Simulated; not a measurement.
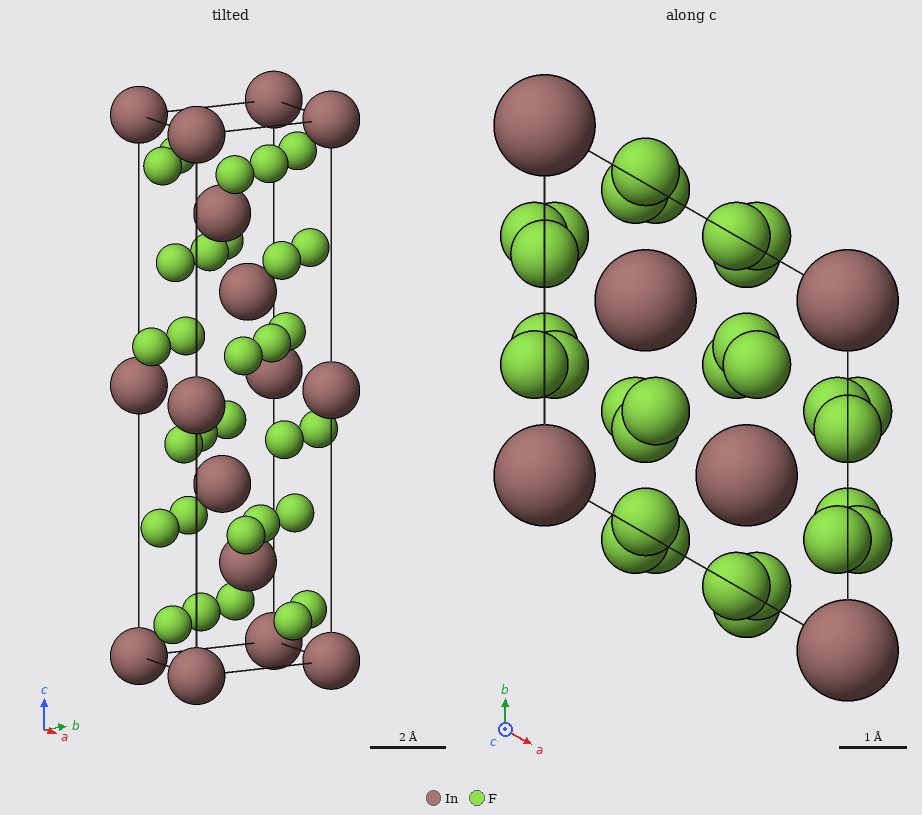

Shown here is a spheres-only view of the crystal, taken slightly off an axis and along the c axis. Lines trace the edges of the conventional unit cell.

InF3, space group R-3c (No. 167), a = 5.297 Å, b = 5.297 Å, c = 14.601 Å, α = 90.00°, β = 90.00°, γ = 120.00°. It derives from a structure as deposited in the Crystallography Open Database. Earlier steps of the study may have refined or changed the cell and positions. It was run through an electronic-structure code as a DFT input.

This one geometry was computed with an electronic-structure code (DFT, plane waves, PAW) at six levels of theory: r2SCAN, PBE0, LDA, PBE, PBE with spin-orbit coupling and HSE06. It was relaxed beforehand with r2SCAN.

### Which level gives the highest pressure at this volume, and what does that say about its equilibrium volume?

Highest: PBE (4.7 GPa) and PBE with spin-orbit coupling (4.7 GPa), which points to the largest equilibrium volume. Lowest, with the smallest volume: LDA (-3.6 GPa). Levels within 0.5 GPa of each other can't be told apart.

### How does the band gap change with the level of theory?

LDA: a gap of 4.06 eV, indirect; PBE: a gap of 4.33 eV, indirect; PBE with spin-orbit coupling: a gap of 4.34 eV, indirect; r2SCAN: a gap of 5.13 eV, indirect; HSE06: a gap of 6.46 eV, indirect; PBE0: a gap of 7.21 eV, indirect.

### Collect the results in a table.

| level | cutoff (eV) | k-mesh of the run's cell | gap (eV) | pressure (GPa) |
| --- | --- | --- | --- | --- |
| r2SCAN | 500 | 6×6×6 | 5.13 | 0.0 |
| PBE0 | 420 | 4×4×4 | 7.21 | 0.5 |
| LDA | 420 | 6×6×6 | 4.06 | -3.6 |
| PBE | 420 | 6×6×6 | 4.33 | 4.7 |
| PBE with spin-orbit coupling | 420 | 6×6×6 | 4.34 | 4.7 |
| HSE06 | 420 | 4×4×4 | 6.46 | 0.6 |

Gaps are taken on the k-mesh or band path of each run.

Cost: 6 timed runs behind this (inputs of 8 atoms) took 3.1 to 97 s of wall time each (median 17 s), on 4 threads of Arm Neoverse V1. For example: LDA single point, 3.1 s; PBE band structure, 4.3 s; r2SCAN single point, 6.7 s; PBE0 single point, 97 s; HSE06 single point, 97 s. Launch command: `dft run input.yaml --threads 4 --pin off --max-ram 7372MiB --backend cpu --events-out ev --progress --plain --runs-dir out`. This isn't a like-for-like benchmark. The hosts were shared, and the program was a development build.
